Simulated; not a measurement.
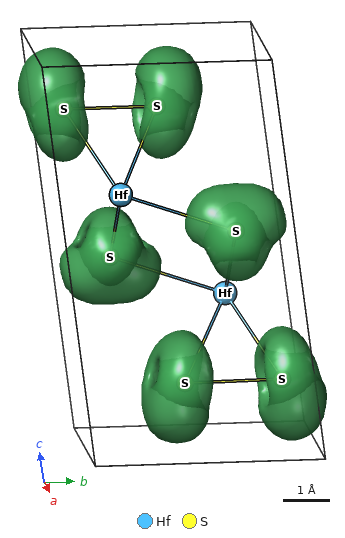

HfS3. Isosurface of the electron localisation function at 0.8 (green), seen at an oblique angle. Core shells and regions of very low density are left out. Sticks mark near contacts.

Space group P1; a structure from a database of computed crystals, not necessarily the ambient phase; changed on purpose from its base cell (atom 7 (S) moved +0.160 A along Cartesian [1 -1 0]); not relaxed (largest force 1.6 eV/Å).

Computed with an electronic-structure code, DFT r2SCAN, scalar-relativistic, plane waves, PAW.

In a PAW calculation such maps are meaningful between the atoms, not at the nuclei.

```
Hf S
1.0
     0.00000   -3.60870    0.00000
    -5.14253    0.00000   -0.00337
     1.20192    0.00000   -9.14743
Hf S
2 6
Direct
  0.25000 0.71496 0.34921
  0.75000 0.28504 0.65079
  0.25000 0.12296 0.82078
  0.75000 0.87704 0.17922
  0.75000 0.76204 0.55163
  0.25000 0.23796 0.44837
  0.78135 0.45114 0.17945
  0.25000 0.52686 0.82055
```

What do the ELF domains correspond to?

Answer. The surface consists of six regions wrapped around S (the valence shell of each), counted in one cell of 8 atoms. Any copies at cell faces, edges or corners count once. Profiles from the grid: S–S (2.08 Å): the ELF peaks at about 0.75 between the atoms: localised, covalent bonding. Hf–S (2.57 Å): the ELF peaks at about 0.85 in the valence shell of S, 0.8 Å from its nucleus, and is about 0.40 at the midpoint.

Run time: the r2SCAN single point behind this (8 atoms in its input) took 3.3 min on 2 threads of Intel Xeon at 2.5 GHz (Skylake/Cascade Lake), with a peak memory of 1.2 GiB. Command: `dft run input.yaml --threads 2 --pin off --max-ram 5120MiB --backend cpu --events-out ev --progress --plain --runs-dir out`. The host was shared, so the time is rough. The program was a development build.
